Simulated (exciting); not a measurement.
**A series of single points on Nd**

System: Nd (Im-3m, 1 atom in the cell).
Method: Kohn-Sham DFT of a periodic cell, PBEsol, all-electron LAPW+lo, shipped species files, spin-polarised (exciting sodium).

The 7 runs differ only in the geometry, by an even scaling of the cell at fixed fractional positions. The structure derives from a Materials Project entry.

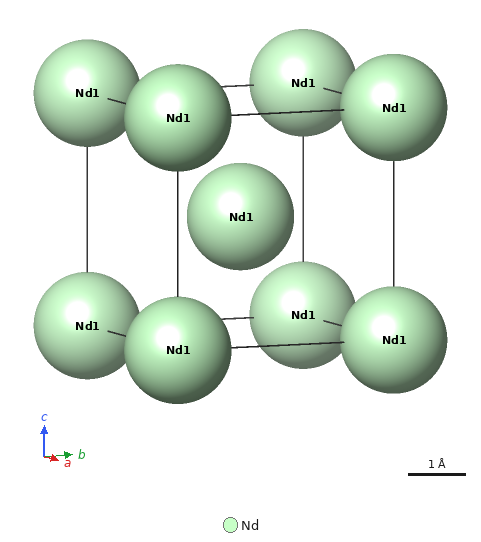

Figure 1. The structure of run 4 (spheres-only view of the cell 2 times as large as that of the calculation, set on its symmetry axes, seen slightly off an axis; atoms are numbered from 1 in the order of the input). An atom can appear more than once, as a periodic image.

## Input of run 4
```
<input>
  <title>Nd</title>
  <structure speciespath="./" tshift="false">
    <crystal scale="1">
      <basevect>-3.922069934112 3.922069934112 3.922069934112</basevect>
      <basevect>3.922069934112 -3.922069934112 3.922069934112</basevect>
      <basevect>3.922069934112 3.922069934112 -3.922069934112</basevect>
    </crystal>
    <species speciesfile="Nd.xml" rmt="2.3">
      <atom coord="0.000000000000 0.000000000000 0.000000000000" bfcmt="0 0 -8"/>
    </species>
  </structure>
  <groundstate do="fromscratch" ngridk="9 9 9" rgkmax="9.5" gmaxvr="14" lmaxapw="10" lmaxmat="10" lmaxvr="8" xctype="GGA_PBE_SOL" stype="Fermi Dirac" swidth="0.00183747" nempty="22" ValenceRelativity="iora*" epsengy="1e-05" epspot="1e-05" maxscl="90" tforce="true" outputlevel="normal">
    <spin reducebf="0.5"/>
  </groundstate>
</input>
```

Command:
```bash
OMP_NUM_THREADS=1 exciting_smp
```

Run 3 has the same physical settings and fractional positions; its lattice vectors (Å) are:
```
  -2.061540    2.061540    2.061540
   2.061540   -2.061540    2.061540
   2.061540    2.061540   -2.061540
```

## Results, with one run withheld

```csv
run,volume per atom (Å³),"free energy per atom, from the lowest run given (meV)"
1,33.615,0.00
2,34.331,14.03
3,35.046,?
4,35.761,42.54
5,36.476,58.54
6,37.191,73.48
7,37.907,90.54
```

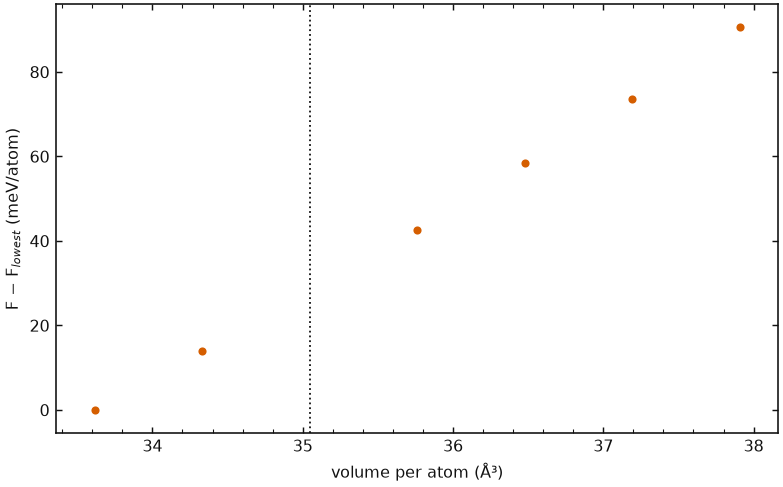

Figure 2. Free energy per atom of the runs given; the dotted line marks run 3.

What should run 3 give?

A cubic polynomial in V^(−2/3) (the Birch–Murnaghan form), fitted to the 6 runs given, misses them by at most 0.52 meV per atom. With x = V^(−2/3) − 0.09202 Å⁻², it reads F = 44.145 − 12206 x + 3.5408e+05 x² − 1.7001e+07 x³ (meV per atom). At run 3 it gives 28.19 meV per atom, and the run itself gives 30.93. The fit has no minimum inside this range.

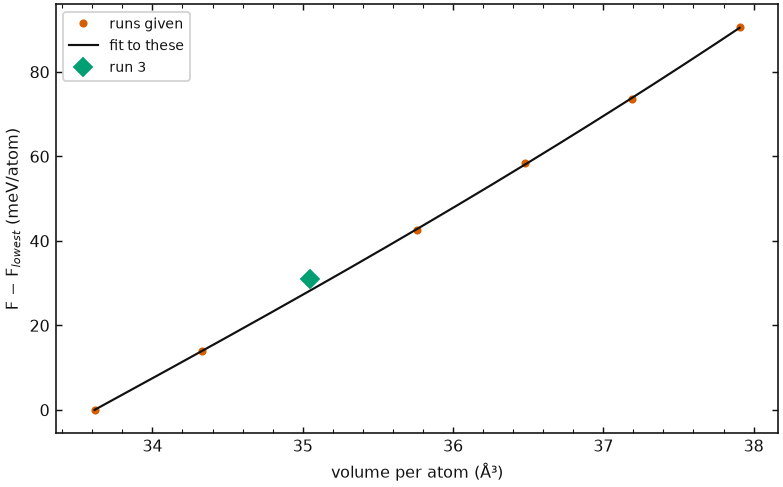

Figure 3. The fit and the withheld run.

## Some lines of the output (run 3)
```
[...]
 Absolute change in total energy   (target) :  0.444168E-04  ( 0.100000E-04)
 Total energy                               :     -9626.54744759
 Fermi energy                               :         0.31900915
 DOS at Fermi energy (states/Ha/cell)       :       221.24053085
 Absolute change in total energy   (target) :  0.937716E-04  ( 0.100000E-04)
 Total energy                               :     -9626.54744836
 DOS at Fermi energy (states/Ha/cell)       :       221.24046858
 Absolute change in total energy   (target) :  0.764965E-06  ( 0.100000E-04)
 Total energy                               :     -9626.54745654
 Fermi energy                               :         0.31900914
 DOS at Fermi energy (states/Ha/cell)       :       221.24049675
 Absolute change in total energy   (target) :  0.818607E-05  ( 0.100000E-04)
 Total energy                               :     -9626.54745617
 DOS at Fermi energy (states/Ha/cell)       :       221.24041387
```

Notes: Points of doubt noted for this run: forces with spin.

Wall times: PBEsol single point, 2.9 min; PBEsol equation of state (6 runs), 2.4 to 4.8 min each. They ran on one thread of Intel Xeon Platinum 8259CL (Skylake/Cascade Lake). Each time covers all that its run computed. The hosts were shared with other jobs, which can slow a run.
